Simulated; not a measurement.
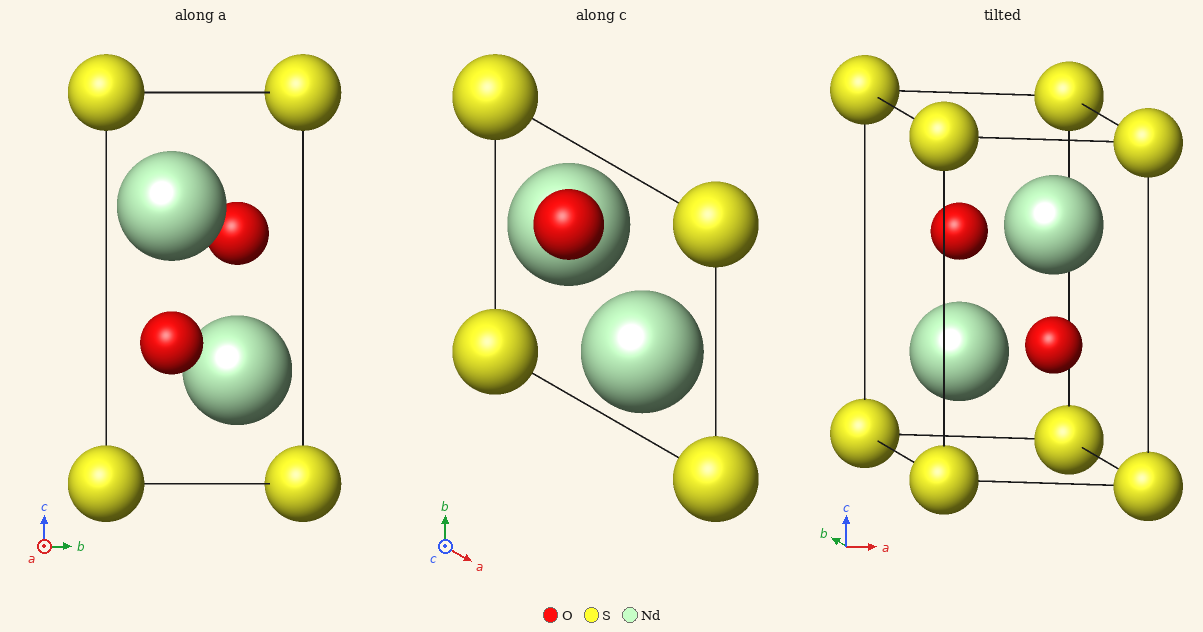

The figure gives a spheres-only picture of the atoms, viewed along the a axis, along the c axis and slightly off an axis. Lines trace the edges of the conventional unit cell.

Find the formula by counting the atoms in the cell.

Nd₂SO₂. The cell holds 2 Nd, 1 S, 2 O, counting shared atoms by their share.

What lattice type does the structure have?

Primitive hexagonal lattice; the crystal system is trigonal.

Which of the 230 space groups is it?

P-3m1 (No. 164), with O on 2d, S on 1a and Nd on 2d.

What structure family is shown?

La₂O₂S type.

Its origin is a structure as deposited in the Crystallography Open Database. Earlier steps of the study may have refined or changed the cell and positions. It was the input of a calculation with the program.

The run behind this (5 atoms in its input) took 84 s on 2 threads (processor not recorded). The program was a development build.
